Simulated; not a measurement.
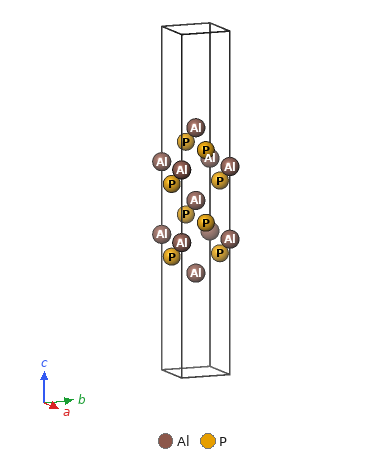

The crystal in a spheres-only representation, seen slightly off an axis. The wireframe shows the simulation cell.

- The structure is one of Al$_{5}$P$_{4}$.
- The cell comprises 1 formula unit: 5 Al, 4 P.
- About every P there are four Al in a tetrahedral arrangement. Al takes three kinds of site: 2f with two P in a bent arrangement; 2e with four P in a tetrahedral arrangement; 1c with four P in a tetrahedral arrangement.

The cell started as a structure based on an entry of the Crystallography Open Database, from which, or from its relaxed cell, a slab was cut. Earlier steps of the study, as a rule a relaxation of our own, may have changed the cell and positions, so they can lie some per cent off the listed ones. It was run through an electronic-structure code as a DFT input.

Cost: the PBE single point behind this (9 atoms in its input) took 47 s on one thread of Intel Xeon at 2.5 GHz (Skylake/Cascade Lake), with a peak memory of 0.53 GiB. The host was shared, and the program was a development build.
